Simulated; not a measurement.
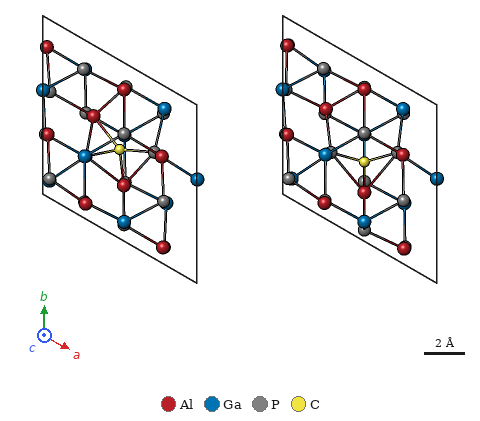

Two geometries of a defect cell of composition Al8Ga8P16C (cell charge +1), drawn at one scale. One is the start of a relaxation, the other its converged end. The picture is a ball-and-stick view of the cell of the calculation (origin shifted), seen along the c axis.

Level of theory: DFT PBE, scalar-relativistic, plane waves, PAW. (plane-wave cutoff 420 eV; k-point mesh 2 × 2 × 2; occupations gaussian; smearing width 0.01 eV; mesh shifted by (0.5, 0.5, 0.5); collinear spin; atoms relaxed in a fixed cell; force threshold 0.025 eV/Å; at most 45 steps)

Which geometry has the lower energy?

Answer. The right one is the relaxed one. Case: C interstitial, charge +1, atoms relaxed at the host's cell. The C atom moves most: 0.74 Å along [1 −2 1]. By element the largest moves are C 0.74 Å, Al 0.53 Å, P 0.35 Å, Ga 0.15 Å. The cell doesn't change. Among the contacts that change: Al–C 2.158 → 3.340 Å, Al–P 2.624 → 2.983 Å, Al–P 2.633 → 2.364 Å, Ga–P 2.733 → 2.559 Å. Bond angles that change, for instance: Al–P–C 60.2° → 105.9°, Al–C–P 86.9° → 109.0°, P–Al–P 119.3° → 102.5°. The energy falls by 0.850 eV per cell of the calculation in 12 accepted moves (14 points after the start). The largest force component goes from 0.96 to 0.0066 eV/Å. The line search rejected the trial step at point 3 of the run, counted from 0. 1 step only repeated the SCF at the same geometry. Cost: 11 min on 4 threads of Intel(R) Xeon(R) Platinum 8259CL CPU @ 2.50GHz (Skylake/Cascade Lake), with other jobs on the host, peak memory 2.3 GiB.

Limits of the set-up: the cell is charged, on a uniform background, and energies carry no finite-size correction.
